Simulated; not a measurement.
**Run report: Mo, geometry relaxation (part 2 of 3)**

The same run, continued: Mo (slab, 16 atoms in the cell); DFT PBE+D3(BJ), scalar-relativistic, plane waves, PAW, no spin polarisation; cutoff 420 eV, 6×6×1 k-mesh, Gaussian smearing of 0.1 eV. The structure derives from an entry of the Crystallography Open Database. The input holds or restrains some coordinates. It belongs to a series of runs on one base structure; here: clean slab, lower half held.

Geometry of the input (Å; fractional positions):
```
5.4217  0.0000  0.0000
-1.8072  5.1116  0.0000
0.0000  0.0000  23.6402
Mo 0.2500  0.2500  0.3596
Mo 0.2500  0.7500  0.3596
Mo 0.7500  0.2500  0.3596
Mo 0.7500  0.7500  0.3596
Mo 0.5000  0.5000  0.4532
Mo 0.5000  0.0000  0.4532
Mo -0.0000  0.5000  0.4532
Mo 0.0000  0.0000  0.4532
Mo 0.7500  0.7500  0.5468
Mo 0.7500  0.2500  0.5468
Mo 0.2500  0.7500  0.5468
Mo 0.2500  0.2500  0.5468
Mo 0.0000  0.0000  0.6404
Mo -0.0000  0.5000  0.6404
Mo 0.5000  0.0000  0.6404
Mo 0.5000  0.5000  0.6404
```

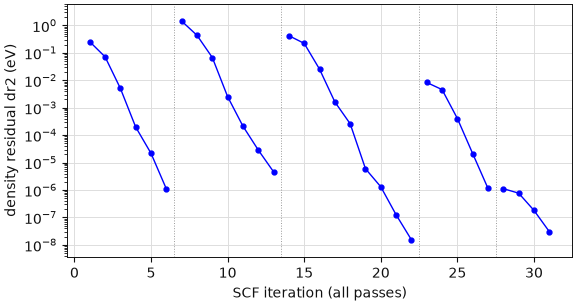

Convergence of the self-consistent field: density residual dr2 against the SCF iteration. The dotted lines part the SCF passes of the relaxation: geometry steps, rejected trials and re-solves on a re-selected basis. The 5 passes take 4 to 9 iterations each, 31 in all.

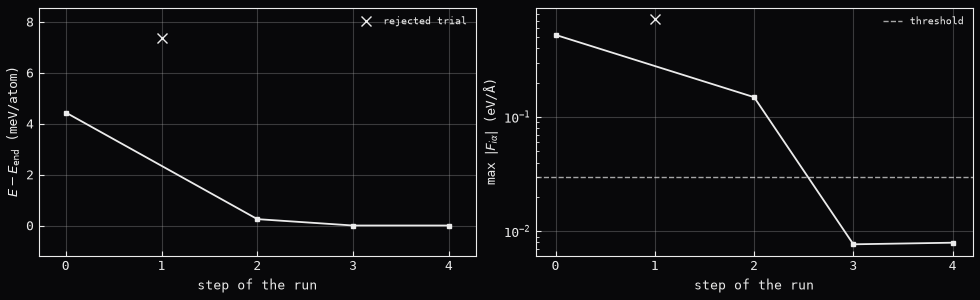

Progress of the restrained relaxation, step by step (the first geometry is step 0 here and step 1 in the log).

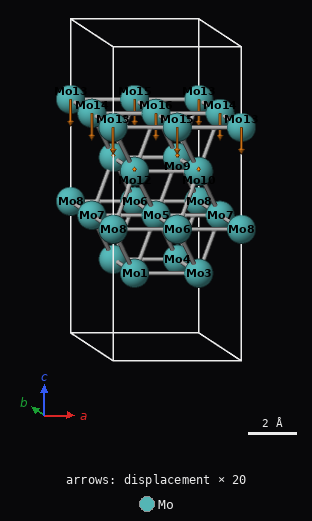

The starting structure with the displacements as orange arrows, magnified 20 times (ball-and-stick view of the cell of the calculation, with the vacuum cut short, seen slightly off an axis). Over 4 geometry steps the energy falls by 4.4 meV per atom. The largest force component left free by the constraints goes from 0.52 to 0.0079 eV/Å. The line search rejected the trial step at point 1 (counted from 0) and went back. The largest moves, 0.060 Å, are those of Mo13, Mo14, Mo15 and Mo16. The cell stays as it was. Among the contacts that change: Mo10–Mo14 2.711 → 2.654 Å, Mo5–Mo12 2.711 → 2.719 Å. (Atoms are counted from 1 in the order of the input.)

```
WARN: The output density's exchange-correlation potential varies sharply where the density is thin. Do not read a vacuum level from v_tot or v_xc, or from such a field of the output density. On a cell that repeats whose density bears no net charge and no dipole along the vacuum's axis use v_es (v_loc + v_h of the components); under efield.dipole_correction with no amplitude use v_es + v_field, which holds any external_charges[].barrier, or the levels of the report's work_function block, which leave it out; under a non-zero efield.amplitude the vacuum is tilted and has no level; on a cell that repeats and bears such a dipole with no correction it is tilted too, and efield.dipole_correction with no amplitude gives each side of its ramp a level where efield: is served; in a cell that repeats whose density bears a net charge (total_charge, or a fill off its count) it is curved and has none; of a slab under crystal.periodic whose density bears no net charge use v_es, which has a level on each side, short of where the two are joined; of another it falls or rises all the way out and has none; of a slab beside external_charges read slab_vacuum_level instead, which it has where they leave it neutral. The grid or the basis barely resolves most such structure, and the values can differ between equally converged runs; as a rule a tighter scf.convergence.dr2_threshold does not remove it. Where the density itself ripples (under the LDA too) a higher basis.ecutwfc lessens it. The files hold the spikes' plane waves up to the density's cutoff. Files: v_tot_of_output_density and the like, and their columns of v_z.tsv (output.write_potential); v_xc_of_output_density and the like, and their columns of v_comp_z.tsv (output.write_potential_components). Measured: with its Gaussian average of σ = 0.25 Å subtracted twice, the exchange-correlation potential is over 0.1 eV at 8 of the grid points where the equally averaged density (valence and model cores) is under 1e-3 e/Å³, and 0.132 eV at the most among them, at an averaged density of 7.0e-9 e/Å³. See output.write_potential in the manual, Limitations
SCF converged after 4 iterations
Free energy (F): -79295.124619 eV
Harris-Foulkes:  -79295.124619 eV  (|F-HF|=1.33e-8)
Internal energy: -79295.057549 eV  (E = F + TS)
E sigma→0 (E₀):  -79295.091084 eV
Entropy (-TS):   -0.067070 eV (-4.192 meV/atom)
Fermi energy:    5.269709 eV
Dipole field:    D = 0.003916 V/Å  (p = 0.014179 e·Å, saw-weighted, corrected)
Work function:   Φ+ = 4.6290 eV   Φ− = 4.7216 eV
Levels:          The Fermi level and band energies are counted from a zero that moves with the ramp; work functions are not
--- Per-component energies (eV) ---
  E_band       = -4408.341722
  E_kinetic    = 7045.871312
  E_local      = -272889.098667  (includes V_loc(G=0)·N_el)
  E_nonlocal   = 2293.239556
  E_hartree    = 132549.466644
  E_xc         = -2926.143895
  E_vxc        = -3650.868513  (∫ρ·V_xc dr)
  E_paw        = -51222.407929  (= ΣΔE_a)
  E_vpaw       = -2306.443337  (= ΣTr[D̂ρ^β])
  E_aug_tail   = 0.000713  (compensation charges beyond the density's cutoff)
  E_efield     = 0.000028  (sawtooth field / dipole correction)
  E_vefield    = 0.010864  (∫n·V_field dr)
  E_ewald      = 105862.567692
  E_disp       = -8.553003  (pairwise vdW)
  E_smearing   = -0.067070  (= −TS)
  E_closure    = -0.000000  (closes the sum)
  Σ components = -79295.124619   (vs F -79295.124619, Δ=0.00e0)
--- Forces (eV/Å), atoms counted from 1 ---
  atom   1  Mo     0.00000000    -0.00000000     0.46472309
  atom   2  Mo     0.00000000    -0.00000000     0.46472309
  atom   3  Mo     0.00000000    -0.00000000     0.46472309
  atom   4  Mo     0.00000000    -0.00000000     0.46472309
  atom   5  Mo    -0.00000000     0.00000000    -0.47741522
  atom   6  Mo    -0.00000000     0.00000000    -0.47741522
  atom   7  Mo    -0.00000000     0.00000000    -0.47741522
  atom   8  Mo     0.00000000     0.00000000    -0.47741522
  atom   9  Mo    -0.00000000     0.00000000     0.00794655
  atom  10  Mo     0.00000000    -0.00000000     0.00794655
  atom  11  Mo     0.00000000     0.00000000     0.00794655
  atom  12  Mo    -0.00000000     0.00000000     0.00794655
  atom  13  Mo    -0.00000000    -0.00000000     0.00468805
  atom  14  Mo     0.00000000     0.00000000     0.00468805
  atom  15  Mo    -0.00000000     0.00000000     0.00468805
  atom  16  Mo    -0.00000000     0.00000000     0.00468805
  max |Σ_I F_I| component: 2.30e-4 eV/Å
--- Band table (eV; the first three rows and the last of 13) ---
  k-point 0: bands = ["-56.0925", "-55.9683", "-55.8607", "-55.8607", "-55.8568", "-55.8568", "-55.8184", "-55.7605", "-55.7405", "-55.7278", "-55.6385", "-55.6385", "-55.6350", "-55.6350", "-55.5296", "-55.5177", "-30.7867", "-30.7640", "-30.7640", "-30.7408", "-30.7408", "-30.6669", "-30.5909", "-30.4170", "-30.4170", "-30.3760", "-30.3760", "-30.3040", "-30.3030", "-30.2722", "-30.2548", "-30.2418", "-30.0789", "-29.9472", "-29.8366", "-29.8366", "-29.8164", "-29.8164", "-29.7858", "-29.7858", "-29.7818", "-29.7818", "-29.7636", "-29.7617", "-29.7348", "-29.7169", "-29.5849", "-29.5641", "-29.4443", "-29.4443", "-29.4217", "-29.4217", "-29.4093", "-29.3884", "-29.3817", "-29.3794", "-29.2662", "-29.2316", "-29.2088", "-29.2088", "-29.2020", "-29.2020", "-29.1069", "-29.1010", "-1.5902", "-0.3744", "-0.1192", "0.0218", "0.0443", "0.1037", "0.1339", "0.1339", "0.1611", "0.1611", "0.3923", "0.8312", "1.0426", "1.1589", "1.1589", "1.1960", "1.1960", "1.3252", "1.8494", "1.9264", "1.9264", "1.9304", "1.9304", "2.1854", "2.4068", "2.4068", "2.4102", "2.4102", "2.4751", "3.2630", "3.3073", "3.6723", "3.7216", "3.7383", "3.8251", "4.0060", "4.2287", "4.3435", "4.3435", "4.3658", "4.3658", "5.3705", "5.6323", "5.7873", "5.7898", "6.0529", "6.2637", "6.2637", "6.2653", "6.2878", "6.2878", "6.3738", "6.4367", "6.6701", "6.7326", "6.7917", "6.7917", "6.8120", "6.8120", "6.8944", "6.9348", "6.9485", "6.9485", "7.0008", "7.0008", "7.0150", "7.1111", "7.4511", "7.5893", "7.7014", "7.8391"]
  k-point 1: bands = ["-56.0796", "-55.9588", "-55.8887", "-55.8655", "-55.8525", "-55.8406", "-55.8229", "-55.7522", "-55.7350", "-55.7334", "-55.6465", "-55.6421", "-55.6312", "-55.6273", "-55.5369", "-55.5256", "-30.7429", "-30.7427", "-30.7158", "-30.7108", "-30.6757", "-30.6426", "-30.5555", "-30.4066", "-30.3726", "-30.3565", "-30.3187", "-30.3169", "-30.2904", "-30.2586", "-30.2367", "-30.2278", "-30.0802", "-29.9558", "-29.9393", "-29.9109", "-29.8316", "-29.8167", "-29.8011", "-29.7857", "-29.7744", "-29.7479", "-29.7409", "-29.7368", "-29.7194", "-29.6926", "-29.5726", "-29.5468", "-29.4959", "-29.4695", "-29.4526", "-29.4468", "-29.4258", "-29.4201", "-29.4044", "-29.3906", "-29.2854", "-29.2698", "-29.2684", "-29.2527", "-29.2122", "-29.1961", "-29.1408", "-29.1354", "-1.3659", "-0.1581", "0.0707", "0.1477", "0.2068", "0.2582", "0.2659", "0.2912", "0.3139", "0.3347", "0.6213", "1.0257", "1.1940", "1.2345", "1.2621", "1.3196", "1.4021", "1.4286", "1.9103", "1.9465", "1.9988", "2.0619", "2.0714", "2.1571", "2.4366", "2.5156", "2.5200", "2.5435", "2.5871", "3.2155", "3.2945", "3.5089", "3.5893", "3.6232", "3.7051", "3.9400", "4.0053", "4.0144", "4.0194", "4.1960", "4.4478", "5.0504", "5.2711", "5.4240", "5.7053", "5.7189", "5.8691", "5.9124", "5.9913", "6.0033", "6.2244", "6.2833", "6.3704", "6.3801", "6.4168", "6.4527", "6.5947", "6.5962", "6.7356", "6.7756", "6.9050", "6.9347", "6.9863", "6.9896", "6.9910", "7.1019", "7.1528", "7.2444", "7.2573", "7.2806", "7.3940"]
  k-point 2: bands = ["-56.0436", "-55.9366", "-55.9333", "-55.8687", "-55.8612", "-55.8345", "-55.8140", "-55.7551", "-55.7296", "-55.7141", "-55.6685", "-55.6615", "-55.6113", "-55.6060", "-55.5569", "-55.5473", "-30.6828", "-30.6522", "-30.6438", "-30.5762", "-30.5664", "-30.5268", "-30.5266", "-30.3861", "-30.3401", "-30.3065", "-30.3058", "-30.3000", "-30.2886", "-30.1586", "-30.1564", "-30.1342", "-30.0559", "-29.9907", "-29.9531", "-29.9373", "-29.9312", "-29.9247", "-29.8544", "-29.8488", "-29.8236", "-29.7104", "-29.6939", "-29.6850", "-29.6667", "-29.6260", "-29.5906", "-29.5730", "-29.5576", "-29.5491", "-29.5075", "-29.4959", "-29.4959", "-29.4879", "-29.4201", "-29.4169", "-29.4021", "-29.3962", "-29.3709", "-29.3460", "-29.2112", "-29.1882", "-29.1780", "-29.1745", "-0.7705", "0.2868", "0.3493", "0.4845", "0.5145", "0.5940", "0.7237", "0.7361", "0.7909", "0.8124", "1.1448", "1.2566", "1.3816", "1.4807", "1.5493", "1.6095", "1.7277", "1.7922", "2.0402", "2.0573", "2.1214", "2.1409", "2.3405", "2.3740", "2.5743", "2.5890", "2.7704", "2.9334", "2.9335", "3.0149", "3.0881", "3.1539", "3.3122", "3.3717", "3.4066", "3.5337", "3.5711", "3.6806", "3.6837", "4.1864", "4.3696", "4.4557", "4.7546", "4.7972", "4.8205", "4.9383", "4.9497", "5.1697", "5.3799", "5.6248", "5.8540", "5.8835", "6.0490", "6.1591", "6.2251", "6.3394", "6.3899", "6.4924", "6.5047", "6.5662", "6.5725", "6.6128", "6.6645", "6.6766", "6.7337", "6.8336", "6.9120", "6.9329", "7.0449", "7.1709", "7.2933"]
  k-point 12: bands = ["-55.9569", "-55.9569", "-55.8713", "-55.8713", "-55.8486", "-55.8486", "-55.8484", "-55.8484", "-55.6463", "-55.6463", "-55.6382", "-55.6382", "-55.6344", "-55.6344", "-55.6308", "-55.6308", "-30.4664", "-30.4664", "-30.4622", "-30.4622", "-30.4420", "-30.4420", "-30.1781", "-30.1781", "-30.1526", "-30.1526", "-30.1189", "-30.1189", "-30.0838", "-30.0838", "-30.0387", "-30.0387", "-30.0360", "-30.0360", "-29.9673", "-29.9673", "-29.9177", "-29.9177", "-29.8270", "-29.8270", "-29.7456", "-29.7456", "-29.7314", "-29.7314", "-29.7214", "-29.7214", "-29.7070", "-29.7070", "-29.7002", "-29.7002", "-29.6607", "-29.6607", "-29.6152", "-29.6152", "-29.5203", "-29.5203", "-29.5089", "-29.5089", "-29.4795", "-29.4795", "-29.4793", "-29.4793", "-29.3830", "-29.3830", "0.3489", "0.3489", "0.9991", "0.9991", "1.3164", "1.3164", "1.4240", "1.4240", "1.5054", "1.5054", "1.7294", "1.7294", "2.0040", "2.0040", "2.0466", "2.0466", "2.2046", "2.2046", "2.2536", "2.2536", "2.4746", "2.4746", "2.6863", "2.6863", "2.7781", "2.7781", "3.0616", "3.0616", "3.1632", "3.1632", "3.3181", "3.3181", "3.7741", "3.7741", "3.9203", "3.9203", "4.0514", "4.0514", "4.1686", "4.1686", "4.2537", "4.2537", "4.3960", "4.3960", "4.4509", "4.4509", "4.4747", "4.4747", "4.5830", "4.5830", "4.7260", "4.7260", "5.1522", "5.1522", "5.4592", "5.4592", "5.5514", "5.5514", "5.5805", "5.5805", "5.7933", "5.7933", "5.9280", "5.9280", "6.1541", "6.1541", "6.2028", "6.2028", "6.8175", "6.8175", "7.0877"]
--- Relaxed structure (5 steps of the walk, 4 accepted, 0 SCFs on fresh bases) ---
  F+E_penalty+E_count = -79295.12461907 eV   max|allowed force component| = 7.947e-3 eV/Å
  atoms:
    - { symbol: Mo, position: [0.25, 0.25, 0.35955713729999994] }
    - { symbol: Mo, position: [0.24999999999999997, 0.75, 0.35955713729999994] }
    - { symbol: Mo, position: [0.75, 0.25, 0.35955713729999994] }
    - { symbol: Mo, position: [0.75, 0.7500000000000001, 0.35955713729999994] }
    - { symbol: Mo, position: [0.5, 0.5, 0.4531857124] }
    - { symbol: Mo, position: [0.49999999999999994, 1.0097419586828951e-28, 0.4531857124] }
    - { symbol: Mo, position: [0.0, 0.5, 0.4531857124] }
    - { symbol: Mo, position: [0.0, 0.0, 0.4531857124] }
    - { symbol: Mo, position: [0.75, 0.7500000000000001, 0.5472619718386357] }
    - { symbol: Mo, position: [0.75, 0.25, 0.5472619718386357] }
    - { symbol: Mo, position: [0.24999999999999997, 0.75, 0.5472619718386357] }
    - { symbol: Mo, position: [0.25, 0.25, 0.5472619718386357] }
    - { symbol: Mo, position: [-5.32839845114305e-35, 7.185727163404459e-47, 0.6379104450917762] }
    - { symbol: Mo, position: [0.0, 0.5, 0.6379104450917762] }
    - { symbol: Mo, position: [0.49999999999999994, 1.0097419586828951e-28, 0.6379104450917762] }
    - { symbol: Mo, position: [0.5, 0.5, 0.6379104450917762] }
```

Timing: a run of the PBE+D3(BJ) relaxation behind this (16 atoms in its input) took 5.4 min on 2 threads of AMD EPYC 7R43 (Zen 3), with a peak memory of 1.7 GiB. Launch command: `dft run input.yaml --threads 2 --pin off --max-ram 5120MiB --backend cpu --events-out ev --progress --plain --runs-dir out`. The host was shared with other jobs. The program was a development build.
